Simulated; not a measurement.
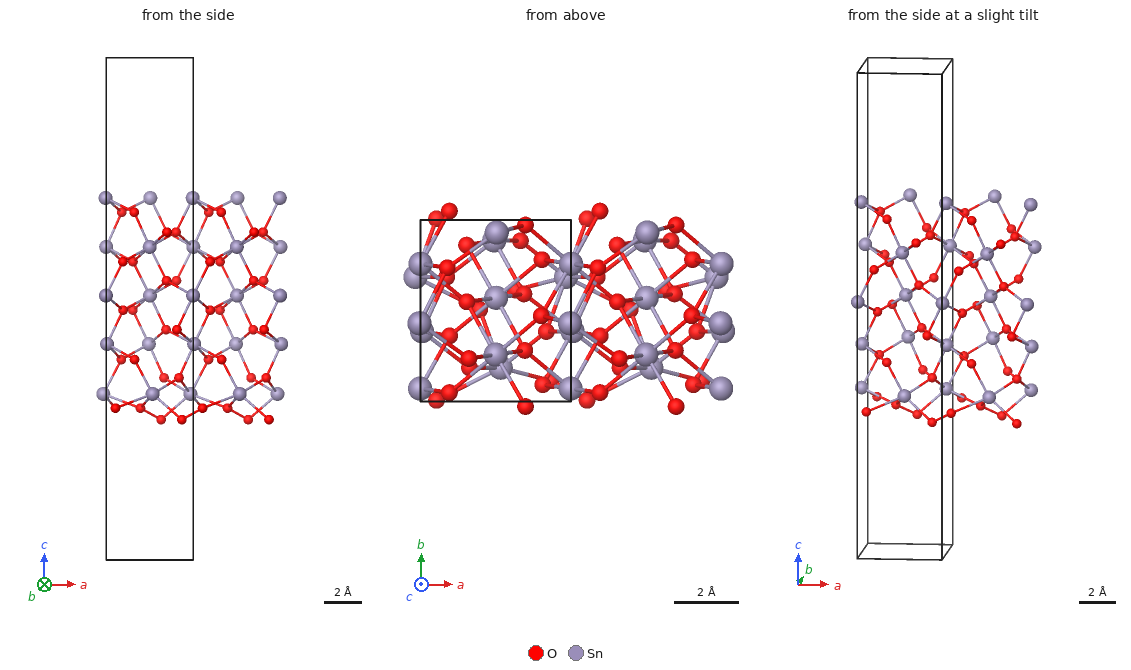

A ball-and-stick picture of a periodic slab, seen from the side, from above and from the side at a slight tilt. The surface normal points up in side views; the box is the simulation cell. 2×1 cells are drawn in the plane, with atoms at the edges repeated.

The cell holds 10 Sn, 20 O. The slab was cut from bulk SnO2 (P4_2/mnm).

> Are the two faces alike, and what ends them?

The top face ends in Sn, the bottom face in O. The faces differ, so the slab can carry a dipole.

> What is the thickness of the slab?

About 12 Å from the lowest to the highest atom, with about 15 Å of vacuum to the next image.

> On which plane does the slab lie?

(1 0 1).

Theory: DFT PBEsol, scalar-relativistic, plane waves, PAW. Numerical settings: wavefunction cutoff 420 eV, a 6×5×1 sampling of the Brillouin zone, Gaussian smearing of 0.05 eV, no spin polarisation.

> State the positions of the band edges relative to the top vacuum level.

The valence edge lies 4.93 eV below it (ionisation potential) and the conduction edge 4.34 eV (electron affinity). These are Kohn-Sham band edges, only estimates of the true removal and addition energies, and on cut faces they can belong to dangling-bond states in place of the bulk bands.

The starting point was a measured structure from the Crystallography Open Database, from which, or from its relaxed cell, a slab was cut. The atoms were relaxed in a fixed cell with the program, DFT PBEsol, scalar-relativistic, plane waves, PAW.

Run time: the PBEsol relaxation behind this (30 atoms in its input) took 21 min on 4 threads of Arm Neoverse V1, with a peak memory of 2.9 GiB. Launch command: `dft run input.yaml --threads 4 --pin off --max-ram 10240MiB --backend cpu --events-out ev --progress --plain --runs-dir out`. The host was shared with other jobs. The program was a development build.
